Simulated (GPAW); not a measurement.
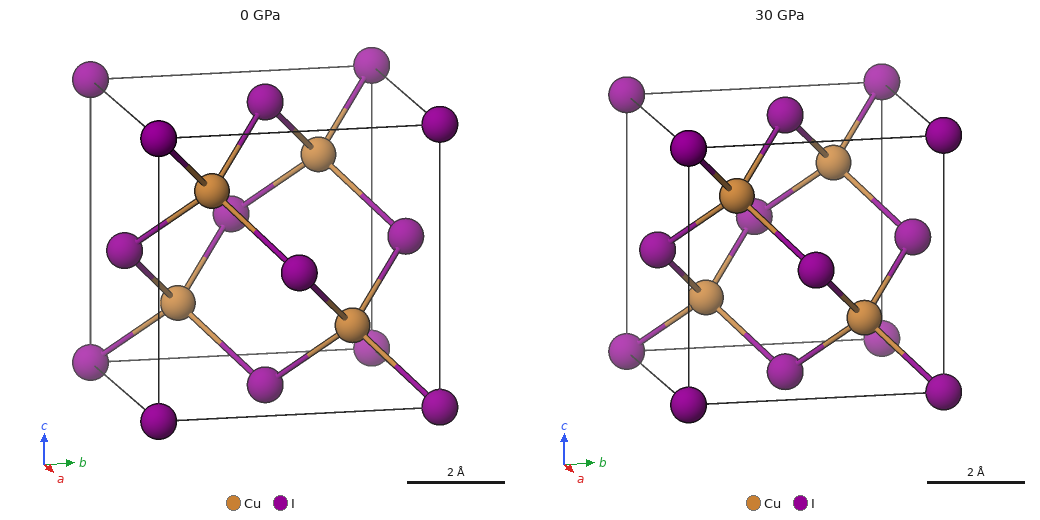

CuI, zinc blende type, space group F-43m (No. 216), relaxed (cell and atoms) under a series of hydrostatic pressures; the conventional cell is drawn at the lowest and the highest, to one scale (sticks follow a distance rule). The start was a structure as deposited in the Crystallography Open Database.

Alike in all runs: GPAW 26.7.0; functional PBEsol; potentials PAW data sets generated in the run's folder for this functional; cutoff 600 eV; k mesh 8 × 8 × 8 on the run's cell of 2 atoms; occupations fermi-dirac, width 0.05 eV; no spin polarisation; no spin-orbit coupling.

| pressure (GPa) | volume (Å³/atom) | a (Å) | gap (eV) |
| --- | --- | --- | --- |
| 0.0 | 26.646 | 5.974 | 1.15 |
| 1.9 | 25.688 | 5.901 | 1.25 |
| 5.0 | ? | ? | ? |
| 10.0 | 23.113 | 5.697 | 1.58 |
| 19.9 | 21.224 | 5.537 | 1.88 |
| 30.0 | 19.908 | 5.420 | 1.80 |

> Fit a third-order Birch-Murnaghan equation to the rows given and use it to fill in the volume that is left out.

The fit gives V0 = 26.64 Å³/atom, B0 = 49 GPa and B0′ = 5.1, which puts the volume at 5.0 GPa at 24.52 Å³/atom. The run gave volume 24.520 Å³/atom; a 5.810 Å; gap 1.39 eV.

> How does the gap move over the whole range?

It turns on the way: 1.15 eV at the start, 1.88 eV at 20 GPa and 1.80 eV at the end.

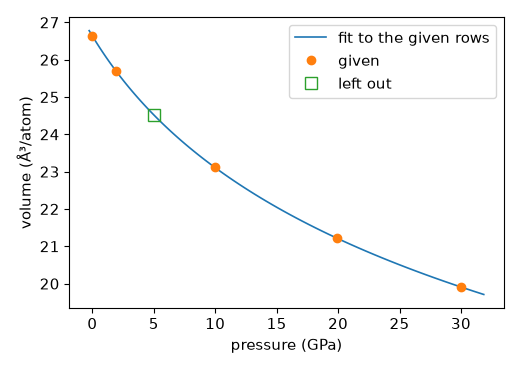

Volume against pressure, with the fit. The structure was kept in its own symmetry, so a change to another phase within this range wouldn't be seen. Gaps are the least found on the k-mesh, which can miss the band edges.

Caveat: later steps reuse the first step's grids; spin-orbit coupling is left out, which shifts the gaps of compounds of heavy elements.

Cost: 6 timed runs behind this (PBEsol cell relaxation; inputs of 2 atoms) needed 74 s to 2 min of wall time each (median 98 s), on one thread of Intel Xeon Platinum 8259CL (Skylake/Cascade Lake). The hosts were shared with other jobs, which can slow a run.
